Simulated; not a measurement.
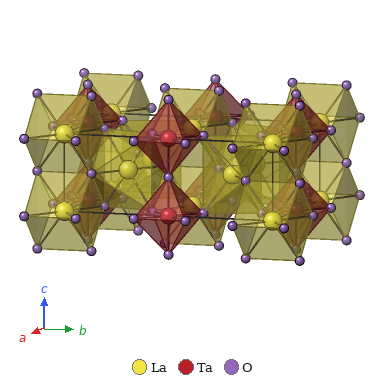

System: La₃TaO₇, space group Cmmm (No. 65). The picture shows the conventional cell.

The given structure:
```cif
data_structure
_symmetry_space_group_name_H-M 'P 1'
_symmetry_Int_Tables_number 1
_cell_length_a 6.7012
_cell_length_b 6.7012
_cell_length_c 3.9402
_cell_angle_alpha 90.000
_cell_angle_beta 90.000
_cell_angle_gamma 110.744
_cell_volume 165.47
loop_
_atom_site_label
_atom_site_type_symbol
_atom_site_fract_x
_atom_site_fract_y
_atom_site_fract_z
_atom_site_occupancy
La1 La 0.00000 0.00000 0.00000 1
La2 La 0.50000 0.00000 0.50000 1
La3 La 0.00000 0.50000 0.50000 1
Ta1 Ta 0.50000 0.50000 0.00000 1
O1 O 0.50000 0.50000 0.50000 1
O2 O 0.43087 0.18364 0.00000 1
O3 O 0.81636 0.56913 0.00000 1
O4 O 0.56913 0.81636 0.00000 1
O5 O 0.18364 0.43087 0.00000 1
O6 O 0.12967 0.87033 0.50000 1
O7 O 0.87033 0.12967 0.50000 1
```

How it was computed, with an electronic-structure code: perturbation theory at the zone centre of a relaxed insulator, optical modes (intensities summed over a level), dielectric tensors and Born charges, a negative frequency is imaginary, spin-unpolarised plane waves. Level: PBEsol.

```csv
setting,value
periodic directions,3
potentials,PAW
wave cutoff,420 eV
k mesh,4×4×6
```

What does the calculation give for the infrared spectrum of the zone-centre phonons?

One mode is imaginary, the softest at 76.2i cm⁻¹, so the structure is dynamically unstable. The strongest infrared line is at 233.3 cm⁻¹, followed by 287.4 (57 % of it), 263.8 (56 % of it) and 427.3 (28 % of it).

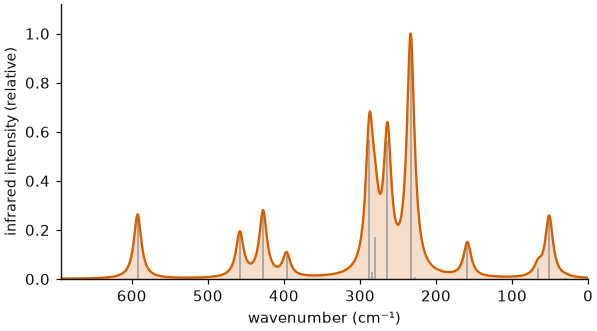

Lines are broadened by Lorentzians of 12 cm⁻¹ full width; the spectrum is scaled to its strongest line. These are zero-field (TO) frequencies; inactive modes don't show. Modes with imaginary frequency are left out of the spectrum.

Limits of the calculation: empty bands loosely converged; reference bands not vouched for.

Timing: the PBEsol phonon run behind this needed 72 s of wall time on one NVIDIA H100 GPU, with 2 threads of AMD EPYC 7R13 (Zen 3). The host was shared with other jobs. The program was a development build.
